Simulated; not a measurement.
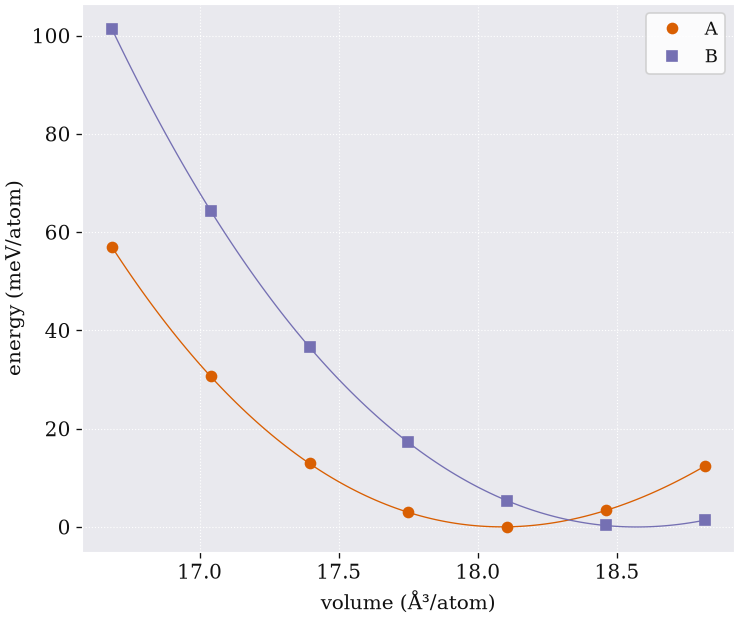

The figure compares two calculations of the energy against volume, each curve from its own zero. The first is for MoS₂, space group R-3m (No. 166).

The cell holds 3 atoms.

Computed with an electronic-structure code: plane-wave DFT, no spin polarisation; energies at scaled volumes of the given cell, shape and fractions fixed, counted from the fit's minimum, third-order Birch-Murnaghan fit. Level: r2SCAN.

- k mesh: 10×10×10
- occupations: Fermi–Dirac
- smearing width: 0.05 eV
- potentials: built-in PAW
- wave cutoff: 500 eV
- density cutoff: 2000 eV

In the second, the level changes from r2SCAN to PBEsol. The second calculation uses wave cutoff 420.0 eV.

Q: Which of A and B is the second calculation, and what did the change do?

A: A. The equilibrium volume falls from 18.57 to 18.09 Å³/atom (−2.6 %) and the bulk modulus rises from 140 to 145 GPa (+3.6 %).

For both, limits of the calculation: the atomic fractions, and in a volume scan the shape, are frozen while scaling, which makes layered, chain and framework solids too stiff.

V0 and the bulk modulus come from third-order Birch–Murnaghan fits.

Cost: 16 timed runs behind this (inputs of 3 atoms) took 3.4 to 60 s of wall time each (median 6.7 s), on 1 to 2 threads of Arm Neoverse V1 or Intel Xeon at 2.3 GHz. The hosts were shared, and the program was a development build.
